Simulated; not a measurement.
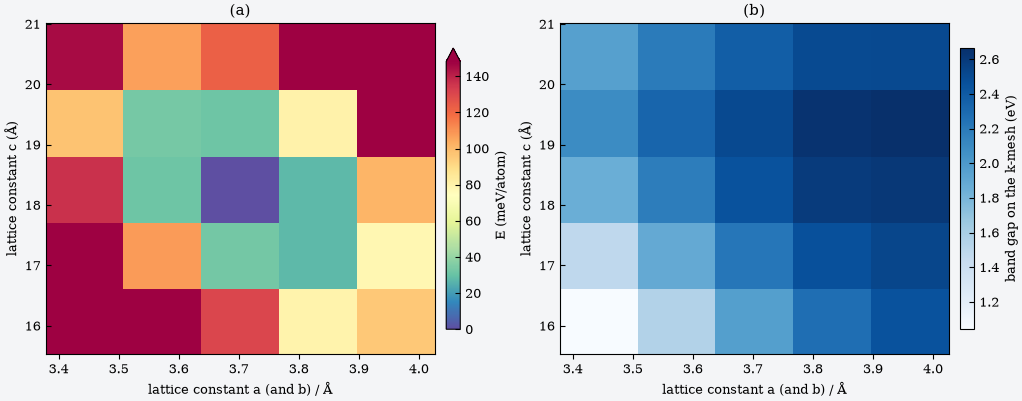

BaSrO2 (R-3m, No. 166; 4 atoms in the cell). 
- The energy is mapped over the lattice constants a and c of the conventional cell.
- First axis: lattice constant a (and b). Second axis: lattice constant c.
- Nothing is relaxed (fractional coordinates fixed).
- The scan uses a 5 × 5 grid.
- Points are written as (first, second).
- Energies: meV/atom, counted from the lowest grid point.
- These are results of DFT LDA, scalar-relativistic, plane waves, PAW, not measurements. Settings: cutoff 520 eV, k-mesh 9×9×9, gaussian smearing 0.05 eV, no spin polarisation.

Panel (a) is the energy; panel (b) is the computed band gap on the k-mesh, in eV.

The picture shows one coloured cell a grid point, one colour for all values above the top of the scale.

Question: How does the band gap on the k-mesh vary over the map, and what is it at the lowest grid point?

Answer: It runs from 1.04 eV at (3.443 Å, 16.08 Å) to 2.67 eV at (3.961 Å, 19.37 Å). At the lowest grid point, (3.702 Å, 18.27 Å), it is 2.45 eV.

Timing: the run behind this (4 atoms in its input) needed 8 min of wall time on one thread of Arm Neoverse N1. Command: `dft run input.yaml --threads 1 --pin off --max-ram 2048MiB --backend cpu --events-out ev --progress --plain --runs-dir out`. The host was shared, so the time is rough. The program was a development build.
